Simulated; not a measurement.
```xyz
20
Lattice="6.0070 0.0000 0.0000 0.0000 8.4760 0.0000 0.0000 0.0000 6.0630" Properties=species:S:1:pos:R:3 pbc="T T T"
Ba    0.0000    2.1190    6.0430
Ba    3.0035    6.3570    3.0115
Ba    0.0000    6.3570    0.0200
Ba    3.0035    2.1190    3.0515
Pb    0.0000    0.0000    3.0315
Pb    3.0035    4.2380    0.0000
Pb    3.0035    0.0000    0.0000
Pb    0.0000    4.2380    3.0315
O     1.5017    8.2107    1.5157
O     4.5053    3.9727    4.5473
O     1.5017    0.2653    4.5473
O     4.5053    4.5033    1.5157
O     1.5017    4.5033    1.5157
O     4.5053    0.2653    4.5473
O     1.5017    3.9727    4.5473
O     4.5053    8.2107    1.5157
O     0.0000    2.1190    2.6999
O     3.0035    6.3570    5.7314
O     3.0035    2.1190    0.3316
O     0.0000    6.3570    3.3631
```

Space group Imma; the calculation finds a residual pressure of about 7 GPa at this fixed cell.

Computed with an electronic-structure code, DFT PBE, scalar-relativistic, plane waves, PAW.

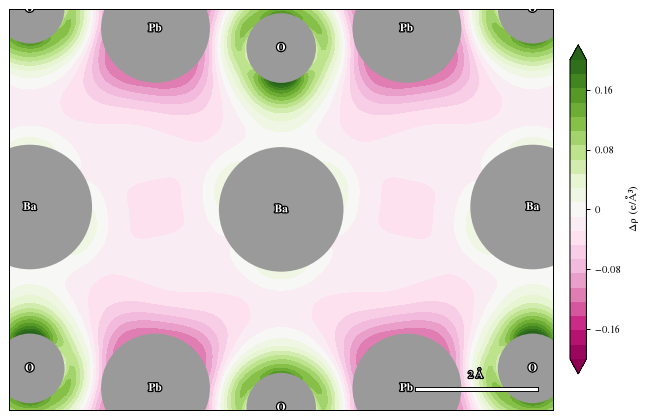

BaPbO$_{3}$. Deformation density (self-consistent density less superposed neutral spherical atoms): a map on the (100) plane of the conventional cell, with grey discs over the atomic cores. Cores are masked to 1.0 Å (Ba), 0.9 Å (Pb) and 0.6 Å (O).

Core electrons are frozen (PAW), so the fields are smoothed inside the atomic spheres.

> What does the deformation density say about the bonding?

O–Pb (2.14 Å): Δρ is −0.010 e/Å³ at the midpoint (close to a masked core, so read it with care). Ba–O (2.72 Å): Δρ is +0.014 e/Å³ at the midpoint, so little or no bond charge builds up halfway. Over the whole cell, outside the masked cores, the largest gain lies at the edge of the masked core of O, and the largest loss lies at the edge of the masked core of Pb. The rearranged charge, half the integral of |Δρ|, is about 0.30 e an atom. Bader charges: Ba +1.55, Pb +2.04 and O −1.20 e.

Run time: 2.2 min on 2 threads of Intel(R) Xeon(R) Processor @ 2.50GHz (Skylake/Cascade Lake), with other jobs on the host, peak memory 0.65 GiB.
